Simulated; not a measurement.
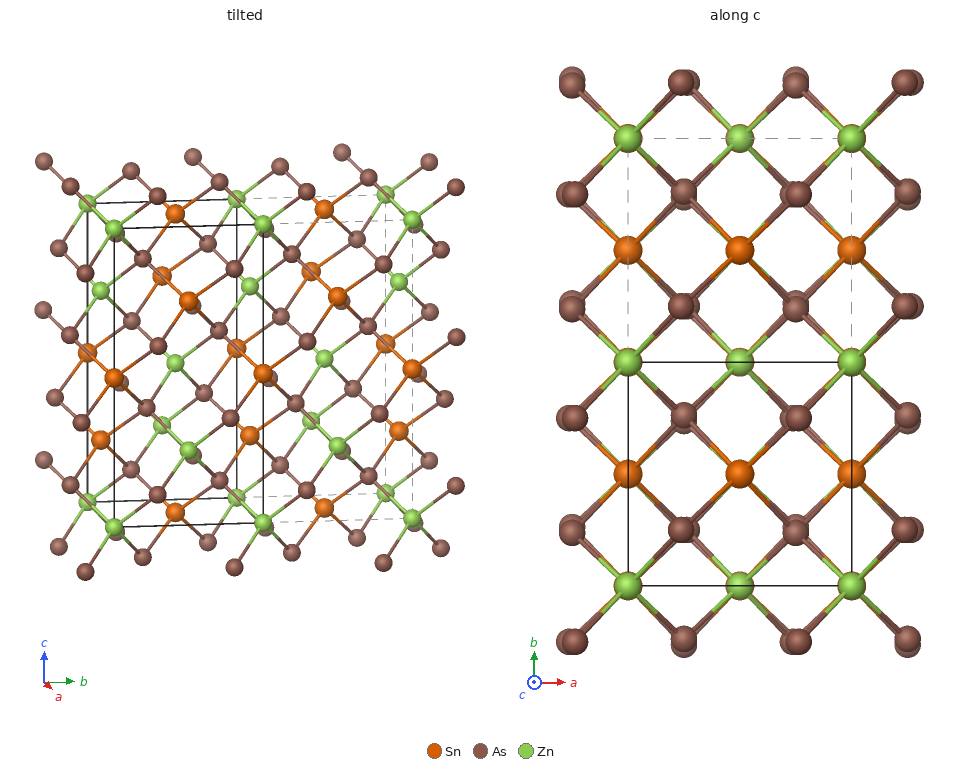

The image is a ball-and-stick drawing of a crystal, viewed slightly off an axis and along the c axis. The solid box is one conventional unit cell, and 1×2×1 cells are shown. A few atoms beyond the faces are included.

State composition, symmetry and coordination.

Its composition is ZnSnAs₂. Space group: I-42d (No. 122). Lattice: body-centred tetragonal. Prototype: chalcopyrite. Content of the cell: 4 Zn, 4 Sn, 8 As (Z = 4). Sn bonds to four As in a tetrahedral arrangement. Each As atom has two Sn and two Zn in a tetrahedral arrangement around it. Zn is coordinated by four As in a tetrahedral arrangement. The bonds build a three-dimensional framework.

Note that this is a structure as deposited in the Crystallography Open Database, scaled to 103.2 % of the listed volume, and that it hasn't been relaxed. The program was used for an electronic-structure calculation on it.

Timing: the run behind this (8 atoms in its input) took 4.3 min of wall time on one thread (processor not recorded). Command: `dft run input.yaml --threads 1 --pin off --max-ram 2560MiB --backend cpu --events-out ev --progress --plain --runs-dir out`. The program was a development build.
